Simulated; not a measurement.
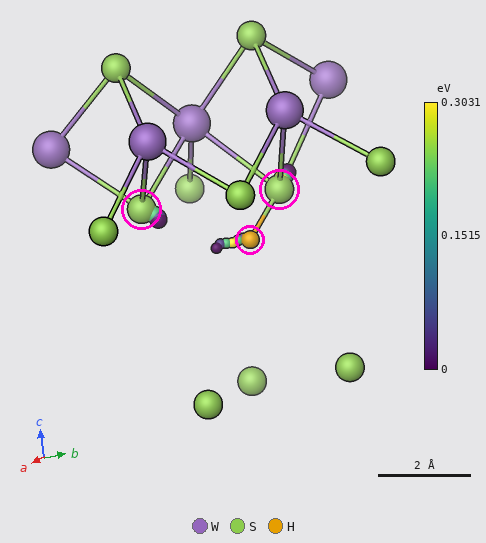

NEB run on a defect cell of composition HW4S8 (cell charge −1) (13 atoms in the cell). Images are numbered from 0 (start) to 6 (end). The start is drawn whole; smaller spheres mark the moving atoms (S, H) in the later images, joined by lines and coloured by the energy of the image relative to the start. Style: ball-and-stick. Shown: the atoms within 4.6 Å of the middle of the path, slightly off an axis. The atoms that move most are ringed. Bonds to atoms that aren't drawn are left out.

The calculation used an electronic-structure code, DFT PBE, scalar-relativistic, plane waves, PAW.

Input
```yaml
crystal:
  lattice:
    - [3.187747326, -5.5213403304, 0.0]
    - [-3.187747326, -5.5213403304, 0.0]
    - [0.0, -3.6808935536, -7.4744493696]
  atoms:
    - { symbol: W, position: [0.4862813956, 0.4978353506, 1.0155285254] }
    - { symbol: W, position: [0.0013917069, 0.4963120358, 0.9898373846] }
    - { symbol: W, position: [0.4937389349, 0.0023180689, 0.9990987251] }
    - { symbol: W, position: [0.0013911867, 0.0099286777, 0.9898396025] }
    - { symbol: S, position: [0.8993981515, 0.906438351, 0.7851959573] }
    - { symbol: S, position: [0.4132984428, 0.8882933046, 0.7911494555] }
    - { symbol: S, position: [0.9577880256, 0.3944620309, 0.750749239] }
    - { symbol: S, position: [0.4132985769, 0.4047321894, 0.7911540478] }
    - { symbol: S, position: [0.764031801, 0.7653381067, 0.2027627686] }
    - { symbol: S, position: [0.2498583991, 0.7742198928, 0.2114450471] }
    - { symbol: S, position: [0.7638647602, 0.2632903615, 0.2070240858] }
    - { symbol: S, position: [0.2498592672, 0.2619494008, 0.2114393888] }
    - { symbol: H, position: [0.2061507721, 0.3286205965, 0.6340731023] }
total_charge: -1
basis:
  ecutwfc: 420
  xc_grid: 2
kpoints:
  mp_grid: { grid: [3, 3, 3], shift: [0.0, 0.0, 0.0] }
hamiltonian:
  xc: pbe
scf:
  occupations: { method: gaussian, width: 0.02 }
output:
  forces: true
neb:
  images: 5
  f_tol: 0.05
  max_iterations: 70
  order_check: false
  final_atoms:
    - { symbol: W, position: [0.4978353506, 0.4862813956, 1.0155285254] }
    - { symbol: W, position: [0.0023180689, 0.4937389349, 0.9990987251] }
    - { symbol: W, position: [0.4963120358, 0.0013917069, 0.9898373846] }
    - { symbol: W, position: [0.0099286777, 0.0013911867, 0.9898396025] }
    - { symbol: S, position: [0.906438351, 0.8993981515, 0.7851959573] }
    - { symbol: S, position: [0.3944620309, 0.9577880256, 0.750749239] }
    - { symbol: S, position: [0.8882933046, 0.4132984428, 0.7911494555] }
    - { symbol: S, position: [0.4047321894, 0.4132985769, 0.7911540478] }
    - { symbol: S, position: [0.7653381067, 0.764031801, 0.2027627686] }
    - { symbol: S, position: [0.2632903615, 0.7638647602, 0.2070240858] }
    - { symbol: S, position: [0.7742198928, 0.2498583991, 0.2114450471] }
    - { symbol: S, position: [0.2619494008, 0.2498592672, 0.2114393888] }
    - { symbol: H, position: [0.3286205965, 0.2061507721, 0.6340731023] }
```

Run as
```bash
dft run input.yaml --threads 4 --pin off --max-ram 10240MiB --backend cpu --events-out ev --progress --plain --runs-dir out
```

### Describe the path and its energy.

The H atom travels furthest, 0.78 Å from end to end, along [1 −1 0], on a path that bends up to 0.10 Å away from the straight line. It doesn't move alone: S (0.43 Å), S (0.43 Å) move with it. Breaking: H–S (1.45 → 2.48 Å). Forming: H–S (2.48 → 1.45 Å). The barrier is about 0.30 eV in both directions, with image 3 at the top; the ends have the same energy. The band is converged.

Limits of the set-up: the periodic images lie only 6.4 Å apart, so the values are limited by the cell's size; the cell is charged, on a uniform background, and energies carry no finite-size correction.

Timing: a run of the PBE path search behind this (13 atoms in its input) took 2.9 min of wall time on 4 threads of Intel Xeon Platinum 8175M (Skylake/Cascade Lake), with a peak memory of 1.5 GiB. The host was shared, so the time is rough. The program was a development build.
